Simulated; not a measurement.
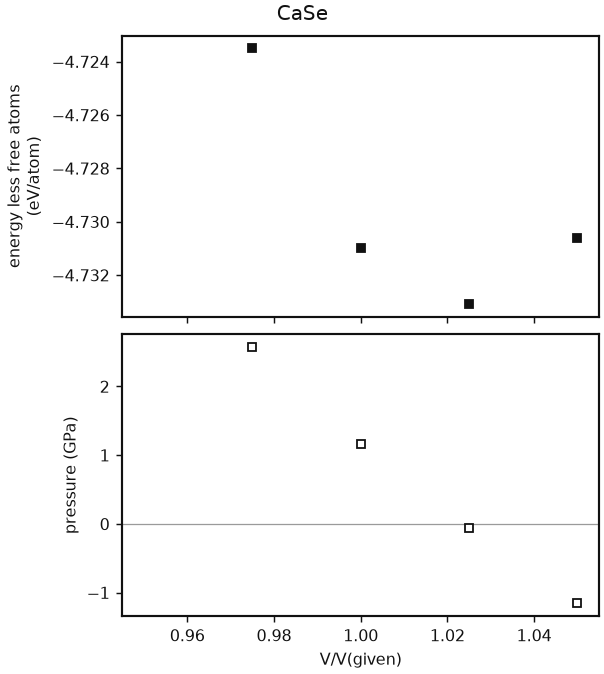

The picture above shows the energy less free atoms and pressure against V/V(given) for CaSe, space group Fm-3m (No. 225).

Cell as given: a = 4.180 Å, b = 4.180 Å, c = 4.180 Å, α = 60.00°, β = 60.00°, γ = 60.00°; 2 atoms.

Calculation: periodic Kohn-Sham DFT of a crystal at fixed atoms, scaled to the stated factor times the given cell; pressure positive in compression, energy less spherical unpolarised free atoms. Level: PBE.

```
           setting              value
            method  all-electron LAPW
        relativity             scalar
            k mesh              7×7×7
       occupations        Fermi–Dirac
    smearing width            0.01 eV
basis error target       1 (meV/atom)
           nucleus           Gaussian
```

V(given) is 25.83 Å³/atom.

The point at V/V(given) 0.950 is left out of the plot. What does the calculation give there?

```
V/V(given)  energy less free atoms (eV/atom)  pressure (GPa)
     0.950                           -4.7100           4.160
```

Time and hardware: 5 timed runs behind this (inputs of 2 atoms) needed 4 to 7.7 s of wall time each (median 4.1 s), on one thread (processor not recorded). The program was a development build.
